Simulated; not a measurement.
## Single-point calculation of AlH7C2

AlH7C2 (molecule in a box, 10 atoms in the cell), computed with DFT PBE+D3(BJ), scalar-relativistic, plane waves, PAW, no spin polarisation.

The structure derives from an entry of the Crystallography Open Database. It belongs to a series of runs on one base structure; here: the molecular layer at its places in the relaxed adsorbed structure. Figures and captions count atoms from 1; the log counts them from 0 in places.

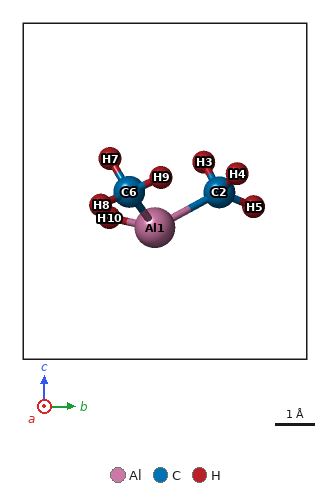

*The structure as given in the input (ball-and-stick view of the cell of the calculation, with the vacuum cut short, along the a axis; atoms are numbered from 1 in the order of the input). An atom can appear more than once, as a periodic image.*

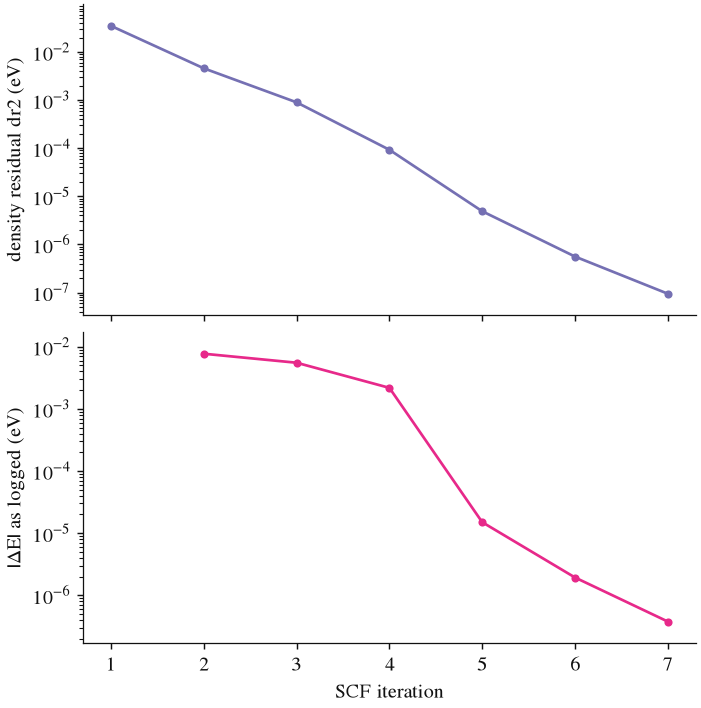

*Convergence of the self-consistent field: density residual dr2 and size of the energy change against the SCF iteration.*

The residual falls at every step.

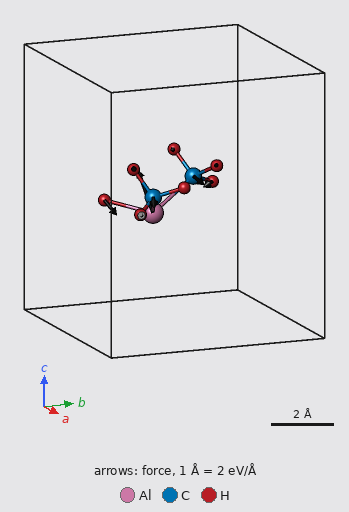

*Forces on the atoms as black arrows (ball-and-stick view of the cell of the calculation, with the vacuum cut short, seen slightly off an axis); the smallest are left out.*

The largest act on Al1 (2.94 eV/Å); H10 (1.32 eV/Å); C2 (0.97 eV/Å). Atoms are counted from 1 in the order of the input and aren't labelled in the picture. The geometry is not a stationary point of this energy.

These pictures come from the run below.

The input
```yaml
crystal:
  lattice:
    - [7.4615370604, 0.0, 0.0]
    - [0.0, 7.4450531745, 0.0]
    - [0.0, 0.0, 27.364656987]
  atoms:
    - { symbol: Al, position: [0.3396696303, 0.4643835884, 0.6388123222] }
    - { symbol: C, position: [0.2461578077, 0.6916672871, 0.6725953454] }
    - { symbol: H, position: [0.1590314636, 0.6367126344, 0.7015382983] }
    - { symbol: H, position: [0.3625388585, 0.7543183156, 0.6905062482] }
    - { symbol: H, position: [0.1716333997, 0.8121218697, 0.658899967] }
    - { symbol: C, position: [0.5651150605, 0.3740653283, 0.6731085623] }
    - { symbol: H, position: [0.5051030967, 0.3060611696, 0.7050532844] }
    - { symbol: H, position: [0.6660913342, 0.2732499137, 0.6603784191] }
    - { symbol: H, position: [0.6472489942, 0.4857750665, 0.6868755872] }
    - { symbol: H, position: [0.1739800582, 0.3040215956, 0.6484429822] }
basis:
  ecutwfc: 420
kpoints:
  mp_grid: { grid: [3, 3, 1] }
hamiltonian:
  xc: pbe
  dispersion: d3bj
scf:
  occupations: { method: gaussian, width: 0.1 }
output:
  forces: true
  eigenvalues: true
  write_density: true
  volumetric_format: npy
efield:
  axis: 3
  dipole_correction: true
  ramp_width: 0.04
```

Run as:
```bash
dft run input.yaml --threads 4 --pin off --max-ram 10240MiB --backend cpu --events-out ev --progress --plain --runs-dir out
```

Log
```
Engine: dft, x86_64-unknown-linux-gnu
Pseudopotentials: kind: paw
Pseudopotential: Al, paw, valence charge 3, recommended cutoff 420 eV (normal), Al.paw
Pseudopotential: C, paw, valence charge 4, recommended cutoff 420 eV (normal), C.paw
Pseudopotential: H, paw, valence charge 1, recommended cutoff 420 eV (normal), H.paw
Functional definition: PBE
  parameter kappa = 0.804
  parameter beta = 0.06672455060314922
  exchange = pbe_x(kappa = kappa, mu = beta*pi^2/3)
  correlation = pbe_c(beta = beta)
Crystal: 10 atoms, lattice volume = 1520.149 Å³
Basis set: ecut = 420 eV, 29763 PW (Γ), exchange–correlation on 100×100×384 points (8 copies of the dense FFT grid, shifted against one another)
Bands: 19, of which v1, the nominal top of the filled ones, is band 9 counted from 1 (8 counted from 0)
Symmetry: 1 space group operations
Space group: P1 (ITA 1), of the structure as read, at distance tolerance 1.1e-4 Å
k-points: 5 of 9 (time reversal used)
Non-local potential: Al, projectors of the file, l = 0: 2, l = 1: 2, l = 2: 1
Non-local potential: C, projectors of the file, l = 0: 2, l = 1: 2, l = 2: 1
Non-local potential: H, projectors of the file, l = 0: 2, l = 1: 1
PAW form: soft (Blöchl's): semilocal exchange-correlation on the pseudo side does not see the compensation charge
PAW one-centre angular grid: Al, 110 points (default); XC on 64 Gauss nodes
PAW one-centre angular grid: C, 110 points (default); XC on 64 Gauss nodes
PAW one-centre angular grid: H, 110 points (default); XC on 64 Gauss nodes
Initial density: superposition of atomic densities (neutral atoms: chi_scale 0, normalization atom), corrected by the library's trained network
Initial wavefunctions: pseudopotential atomic-orbital guess
Functional: x = pbe(κ = 0.804, μ = 0.2195149727645171), c = pbe(β = 0.06672455060314922)
SCF iter   1: F=—  HF=-1150.245158 eV  |F-HF|=—  |Δ(HF+E_count)|=         —  Δρ=1.09e-3  dr2=3.49e-2  ethr=1.77e-3  p=-0.173 e·Å  D=-2.06e-2 V/Å  ΔV_dip=0.56 eV  dr2_dipole=6.88e-4  V_vac-E_F(+/−)=5.01/4.44 eV  ⟨swp⟩=10.0  Hψ=788  notcnv=0  defer=8
efield: sawtooth ramp at fractional position 0.1519 (placed from the atoms, in the widest stretch of the axis that holds none; the zero of the levels goes with the place), width 0.0400; the density the first Hamiltonian is built on has a dipole p = -0.173 e·Å; the dipole correction subtracts the counter field D = -2.06e-2 V/Å, which shifts the + side's vacuum level by +0.56 eV against the − side's; the planar-averaged density in the ramp window peaks in size at 7.3e-7 e/Å³
preconditioner: auto → Resta (q_TF=auto, 1.303 Å⁻¹)  ε∞=1.2  [insulator: Δε(μ)=3.215 eV  Ē_g=8.399 eV  σ=0.100 eV  W_gap=1.00  n_scr=66 (ndim 8)  ℏωp=3.6 eV  f_vac=0.829  D(μ)=0.00/eV (n_scr^D=0)  ε∞_Penn≈1.2  vacuum switching on, ρ_ref=5.1e-3 e/Å³]
SCF iter   2: F=—  HF=-1150.252875 eV  |F-HF|=—  |Δ(HF+E_count)|=   7.72e-3  Δρ=4.91e-4  dr2=4.58e-3  ethr=1.94e-4  p=-0.223 e·Å  D=-2.66e-2 V/Å  ΔV_dip=0.73 eV  dr2_dipole=3.89e-7  V_vac-E_F(+/−)=4.95/4.22 eV  ⟨swp⟩=3.0  Hψ=203  notcnv=0  defer=27
SCF iter   3: F=—  HF=-1150.258406 eV  |F-HF|=—  |Δ(HF+E_count)|=   5.53e-3  Δρ=1.97e-4  dr2=8.99e-4  ethr=2.54e-5  p=-0.225 e·Å  D=-2.68e-2 V/Å  ΔV_dip=0.73 eV  dr2_dipole=1.33e-5  V_vac-E_F(+/−)=4.90/4.17 eV  ⟨swp⟩=3.0  Hψ=136  notcnv=0  defer=27
SCF iter   4: F=—  HF=-1150.260588 eV  |F-HF|=—  |Δ(HF+E_count)|=   2.18e-3  Δρ=6.86e-5  dr2=9.28e-5  ethr=5.00e-6  p=-0.235 e·Å  D=-2.79e-2 V/Å  ΔV_dip=0.76 eV  dr2_dipole=2.31e-8  V_vac-E_F(+/−)=4.89/4.13 eV  ⟨swp⟩=2.0  Hψ=126  notcnv=0  defer=27
SCF iter   5: F=—  HF=-1150.260603 eV  |F-HF|=—  |Δ(HF+E_count)|=   1.50e-5  Δρ=1.70e-5  dr2=4.90e-6  ethr=5.15e-7  p=-0.236 e·Å  D=-2.81e-2 V/Å  ΔV_dip=0.77 eV  dr2_dipole=5.26e-8  V_vac-E_F(+/−)=4.89/4.12 eV  ⟨swp⟩=2.0  Hψ=133  notcnv=0  defer=27
SCF iter   6: F=—  HF=-1150.260605 eV  |F-HF|=—  |Δ(HF+E_count)|=   1.93e-6  Δρ=6.12e-6  dr2=5.60e-7  ethr=2.72e-8  p=-0.236 e·Å  D=-2.81e-2 V/Å  ΔV_dip=0.77 eV  dr2_dipole=1.69e-10  V_vac-E_F(+/−)=4.89/4.12 eV  ⟨swp⟩=2.0  Hψ=105  notcnv=0  defer=27
SCF iter   7: F=-1150.260606 eV  HF=-1150.260606 eV  |F-HF|=1.19e-7  |Δ(HF+E_count)|=   3.77e-7  Δρ=2.22e-6  dr2=9.46e-8  ethr=5.56e-10  p=-0.236 e·Å  D=-2.81e-2 V/Å  ΔV_dip=0.77 eV  dr2_dipole=1.28e-10  V_vac-E_F(+/−)=4.89/4.12 eV  ⟨swp⟩=20.0  Hψ=908  notcnv=0
SCF 1 converged in 7 iterations: F = -1150.260606 eV  dr2 = 9.46e-8
  greatest PAW one-centre occupation: 0.647 electrons in one spin orbital (limit 2), on the C atom at site 5 (counted from 0), in its partial waves of l = 0
SCF converged after 7 iterations
Free energy (F): -1150.260606 eV
Harris-Foulkes:  -1150.260606 eV  (|F-HF|=1.19e-7)
Internal energy: -1150.260606 eV  (E = F + TS)
E sigma→0 (E₀):  -1150.260606 eV
Fermi energy:    -4.228687 eV
Dipole field:    D = -0.028068 V/Å  (p = -0.235800 e·Å, saw-weighted, corrected)
Work function:   Φ+ = 4.8889 eV   Φ− = 4.1208 eV
Levels:          The Fermi level and band energies are counted from a zero that moves with the ramp; work functions are not
--- Per-component energies (eV) ---
  E_band       = -174.751828
  E_kinetic    = 293.769817
  E_local      = -2929.710827  (includes V_loc(G=0)·N_el)
  E_nonlocal   = 75.482738
  E_hartree    = 1316.065306
  E_xc         = -195.640534
  E_vxc        = -224.637641  (∫ρ·V_xc dr)
  E_paw        = -669.624189  (= ΣΔE_a)
  E_vpaw       = -21.754542  (= ΣTr[D̂ρ^β])
  E_aug_tail   = -0.009128  (compensation charges beyond the density's cutoff)
  E_efield     = 0.003309  (sawtooth field / dipole correction)
  E_vefield    = -0.027057  (∫n·V_field dr)
  E_ewald      = 959.571778
  E_disp       = -0.168877  (pairwise vdW)
  E_smearing   = -0.000000  (= −TS)
  E_closure    = -0.000000  (closes the sum)
  Σ components = -1150.260606   (vs F -1150.260606, Δ=0.00e0)
--- Forces (eV/Å), atoms counted from 1 ---
  atom   1  Al    -0.91889929    -0.66775888     2.71288447
  atom   2  C      0.23276312     0.70963691    -0.62580056
  atom   3  H      0.07966609    -0.28437844    -0.06788347
  atom   4  H      0.14341355    -0.15615881     0.12110949
  atom   5  H      0.21556495    -0.76271999    -0.30164857
  atom   6  C      0.57401589    -0.16273190    -0.62495157
  atom   7  H     -0.30716702     0.17863591    -0.00215319
  atom   8  H     -0.61065675     0.40595357    -0.29887556
  atom   9  H     -0.12345780     0.14098171     0.01889565
  atom  10  H      0.71479816     0.59845160    -0.93105952
  max |Σ_I F_I| component: 5.17e-4 eV/Å
--- Band table (eV; the first three rows and the last of 5) ---
  k-point 0: bands = ["-16.1029", "-15.8179", "-9.2476", "-8.9839", "-8.8008", "-8.3148", "-8.2210", "-6.0913", "-5.8268", "-2.6858", "-0.4602", "-0.0761", "0.2697", "0.7787", "0.8325", "0.9995", "1.2106", "1.5777", "1.6714"]
  k-point 1: bands = ["-16.1004", "-15.8202", "-9.2686", "-8.9933", "-8.7869", "-8.3215", "-8.1999", "-6.0983", "-5.7942", "-2.6779", "-0.3014", "0.2029", "0.4266", "0.6203", "0.8788", "1.0885", "1.1478", "1.2905", "1.4859"]
  k-point 2: bands = ["-16.1003", "-15.8204", "-9.2675", "-8.9967", "-8.7809", "-8.3090", "-8.2170", "-6.0897", "-5.8038", "-2.6799", "-0.3024", "0.2030", "0.4284", "0.6169", "0.8681", "1.0938", "1.1446", "1.2880", "1.4541"]
  k-point 4: bands = ["-16.0980", "-15.8226", "-9.2897", "-9.0074", "-8.7658", "-8.3132", "-8.1960", "-6.0939", "-5.7739", "-2.6719", "-0.2104", "0.3149", "0.6443", "0.7351", "0.9048", "1.0404", "1.1953", "1.3959", "1.4761"]
```

Key numbers

- outcome: converged
- electrons treated: 18
- free energy: −1150.2606 eV
- Fermi energy: −4.229 eV
- gap on the k-point mesh: 3.09 eV
- largest force (length of the vector): 2.941 eV/Å
- hardware: 4 threads of Intel Xeon (Granite Rapids), 192 GiB of memory available, shared host
- wall time: 3.6 s (CPU time 13 s)
- peak memory: 1.4 GiB
